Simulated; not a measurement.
# Energy of ZnInGaO4 along a shift of atoms along one path

System: ZnInGaO4 (R3m, 7 atoms in the cell).
Method: DFT PBEsol, scalar-relativistic, plane waves, PAW, no spin polarisation.

The 9 runs differ only in the geometry, by a shift of atoms along one path in a fixed cell. The shift s is measured from run 5: In2 moves along the Cartesian direction (0.00, 0.00, 1.00). The structure derives from a Materials Project entry.

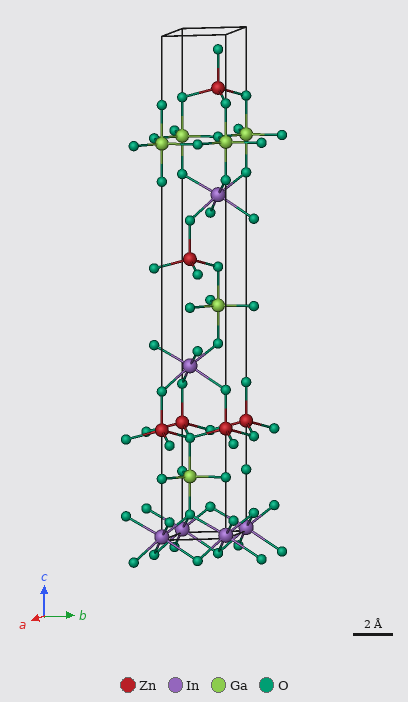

Figure 1. The structure of run 5 (ball-and-stick view of the cell 3 times as large as that of the calculation, set on its symmetry axes, seen slightly off an axis; bonded neighbours outside the cell are drawn too). An atom can appear more than once, as a periodic image.

## Input of run 5
```yaml
crystal:
  lattice:
    - [1.6803268679, 0.9701371695, 8.713405462]
    - [-1.6803268679, 0.9701371695, 8.713405462]
    - [0.0, -1.940274339, 8.713405462]
  atoms:
    - { symbol: Zn, position: [0.218382, 0.218382, 0.218382] }
    - { symbol: In, position: [0.006593523, 0.006593523, 0.006593523] }
    - { symbol: Ga, position: [0.787034, 0.787034, 0.787034] }
    - { symbol: O, position: [0.295143, 0.295143, 0.295143] }
    - { symbol: O, position: [0.711358, 0.711358, 0.711358] }
    - { symbol: O, position: [0.121717, 0.121717, 0.121717] }
    - { symbol: O, position: [0.863599, 0.863599, 0.863599] }
basis:
  ecutwfc: 420
kpoints:
  mp_grid: { grid: [12, 12, 12] }
hamiltonian:
  xc: pbesol
scf:
  occupations: { method: gaussian, width: 0.05 }
output:
  forces: true
  stress: true
  eigenvalues: true
```

Command:
```bash
dft run input.yaml --threads 2 --pin off --max-ram 5120MiB --backend cpu --events-out ev --progress --plain --runs-dir out
```

Run 2 differs from it as follows:
```diff
-    - { symbol: In, position: [0.006593523, 0.006593523, 0.006593523] }
+    - { symbol: In, position: [-0.0048830461, -0.0048830461, -0.0048830461] }
```

## Results, with one run withheld

| run | shift s of In2 (Å) | free energy per atom, from the lowest run given (meV) | pressure (GPa) | gap on the mesh (eV) | force along the path (eV/Å) |
| --- | --- | --- | --- | --- | --- |
| 1 | −0.4000 | 96.55 | −5.08 | 0.43 | 4.386 |
| 2 | −0.3000 | ? | ? | ? | ? |
| 3 | −0.2000 | 9.57 | −6.54 | 1.02 | 1.603 |
| 4 | −0.0500 | 0.00 | −6.54 | 0.94 | −0.721 |
| 5 | 0.0000 | 7.92 | −6.33 | 0.90 | −1.496 |
| 6 | 0.0500 | 21.34 | −6.00 | 0.83 | −2.259 |
| 7 | 0.1000 | 40.14 | −5.56 | 0.72 | −3.001 |
| 8 | 0.1500 | 64.14 | −5.02 | 0.56 | −3.714 |
| 9 | 0.2000 | 93.11 | −4.36 | 0.34 | −4.391 |

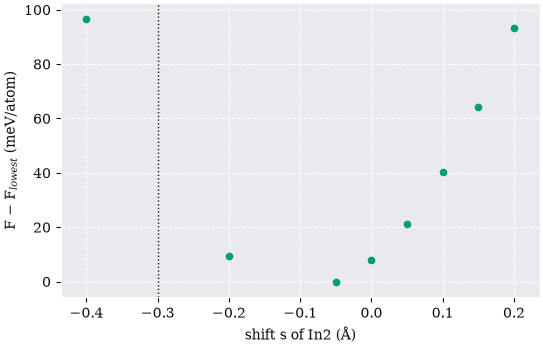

Figure 2. Free energy per atom of the runs given; the dotted line marks run 2.

Fit the runs given and predict run 2.

A cubic polynomial in the coordinate, fitted to the 8 runs given, misses them by at most 0.32 meV per atom. With x = s + 0.0188, it reads F = 4.5381 + 169.03 x + 1080.6 x² + 9.6661 x³ (meV per atom). At run 2 it gives 42.24 meV per atom, and the run itself gives 43.08. The slope of the fit gives a force −dF/ds of 3.055 eV/Å along the path (summed over the atoms that move), and the printed forces give 3.068 eV/Å. The fit has its minimum at s = −0.0971 Å. The fit misses that run by 0.84 meV per atom. The gap on the mesh lies between 0.34 eV (run 9) and 1.02 eV (run 3); run 2 has 0.93 eV. These are gaps of this functional on this mesh, which can miss the band edges; they aren't the measured gap.

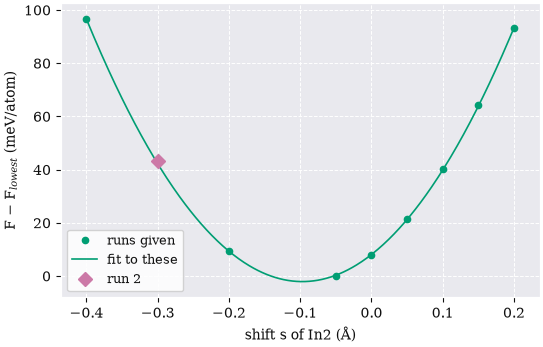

Figure 3. The fit and the withheld run.

## Output, shortened to warnings, some set-up lines, iterations and results (run 2)
```
Basis set: ecut = 420 eV, 1667 PW (Γ), FFT grids on a1−a3, a2−a3, a3, exchange–correlation on 48×48×120 points (8 copies of the dense FFT grid, shifted against one another)
Symmetry: 6 space group operations
k-points: 189 of 1728 (time reversal used)
Initial density: superposition of atomic densities (neutral atoms: chi_scale 0, normalization atom), corrected by the library's trained network
[...]
SCF iter   1: F=—  HF=-14794.234999 eV  |F-HF|=—  |Δ(HF+E_count)|=         —  Δρ=1.63e-2  dr2=1.92e-1  ethr=1.77e-3  ⟨swp⟩=6.0  Hψ=27707  notcnv=0  defer=25
SCF iter   2: F=—  HF=-14794.183963 eV  |F-HF|=—  |Δ(HF+E_count)|=   5.10e-2  Δρ=2.72e-3  dr2=5.67e-3  ethr=3.09e-4  ⟨swp⟩=2.2  Hψ=12396  notcnv=0  defer=356
SCF iter   3: F=—  HF=-14794.183146 eV  |F-HF|=—  |Δ(HF+E_count)|=   8.18e-4  Δρ=1.26e-3  dr2=2.03e-3  ethr=9.15e-6  ⟨swp⟩=3.0  Hψ=12216  notcnv=0  defer=167
SCF iter   4: F=—  HF=-14794.182965 eV  |F-HF|=—  |Δ(HF+E_count)|=   1.80e-4  Δρ=8.19e-4  dr2=5.66e-4  ethr=3.28e-6  ⟨swp⟩=3.0  Hψ=12033  notcnv=0  defer=167
SCF iter   5: F=—  HF=-14794.182837 eV  |F-HF|=—  |Δ(HF+E_count)|=   1.28e-4  Δρ=1.77e-4  dr2=4.59e-5  ethr=9.13e-7  ⟨swp⟩=2.1  Hψ=12010  notcnv=0  defer=167
SCF iter   6: F=—  HF=-14794.182808 eV  |F-HF|=—  |Δ(HF+E_count)|=   2.96e-5  Δρ=1.00e-4  dr2=9.26e-6  ethr=7.40e-8  ⟨swp⟩=2.4  Hψ=11012  notcnv=0  defer=167
SCF iter   7: F=—  HF=-14794.182810 eV  |F-HF|=—  |Δ(HF+E_count)|=   1.90e-6  Δρ=4.35e-5  dr2=1.65e-6  ethr=1.49e-8  ⟨swp⟩=2.0  Hψ=12588  notcnv=0  defer=167
SCF iter   8: F=—  HF=-14794.182810 eV  |F-HF|=—  |Δ(HF+E_count)|=   4.24e-7  Δρ=1.13e-5  dr2=1.02e-7  ethr=2.66e-9  ⟨swp⟩=2.0  Hψ=12117  notcnv=0  defer=167
SCF iter   9: F=-14794.182810 eV  HF=-14794.182810 eV  |F-HF|=6.27e-8  |Δ(HF+E_count)|=   1.15e-7  Δρ=1.09e-5  dr2=8.60e-8  ethr=1.61e-10  ⟨swp⟩=6.7  Hψ=25570  notcnv=0
SCF 1 converged in 9 iterations: F = -14794.182810 eV  dr2 = 8.60e-8
SCF converged after 9 iterations
Free energy (F): -14794.182810 eV
Harris-Foulkes:  -14794.182810 eV  (|F-HF|=6.27e-8)
Internal energy: -14794.182810 eV  (E = F + TS)
E sigma→0 (E₀):  -14794.182810 eV
Fermi energy:    8.013490 eV
--- Per-component energies (eV) ---
  E_band       = -20.096945
  E_kinetic    = 1187.047775
  E_local      = -5913.225062  (includes V_loc(G=0)·N_el)
  E_nonlocal   = 1620.475996
  E_hartree    = 2473.944737
  E_xc         = -703.035971
  E_vxc        = -577.501911  (∫ρ·V_xc dr)
  E_paw        = -8453.109699  (= ΣΔE_a)
  E_vpaw       = -1284.793974  (= ΣTr[D̂ρ^β])
  E_aug_tail   = 0.009144  (compensation charges beyond the density's cutoff)
  E_ewald      = -5008.327118
  E_core_change = 2.037387  (= ΣΔE_core)
  E_smearing   = -0.000000  (= −TS)
  E_closure    = -0.000000  (closes the sum)
  Σ components = -14794.182810   (vs F -14794.182810, Δ=0.00e0)
--- Forces (eV/Å), atoms counted from 1 ---
  atom   1  Zn     0.00000000     0.00000000    -0.68518385
  atom   2  In     0.00000000    -0.00000000     3.06849398
  atom   3  Ga    -0.00000000     0.00000000    -0.87724718
  atom   4  O     -0.00000000     0.00000000    -1.20141439
  atom   5  O     -0.00000000     0.00000000    -1.20739053
  atom   6  O      0.00000000    -0.00000000     0.41751740
  atom   7  O      0.00000000    -0.00000000     0.48520648
  max |Σ_I F_I| component: 1.81e-5 eV/Å
--- Stress (GPa, compression-positive) ---
       -5.445961       0.000000      -0.000000
        0.000000      -5.445961       0.000000
       -0.000000       0.000000      -7.135646
  P = ⅓ Tr σ = -6.0092 GPa (-60.092 kbar)
```

Time and hardware: 9 timed runs behind this (PBEsol single point; inputs of 7 atoms) took 28 to 32 s of wall time each (median 31 s), on 2 threads of Intel Xeon Platinum 8175M (Skylake/Cascade Lake). The hosts were shared, so the times are rough. The program was a development build.
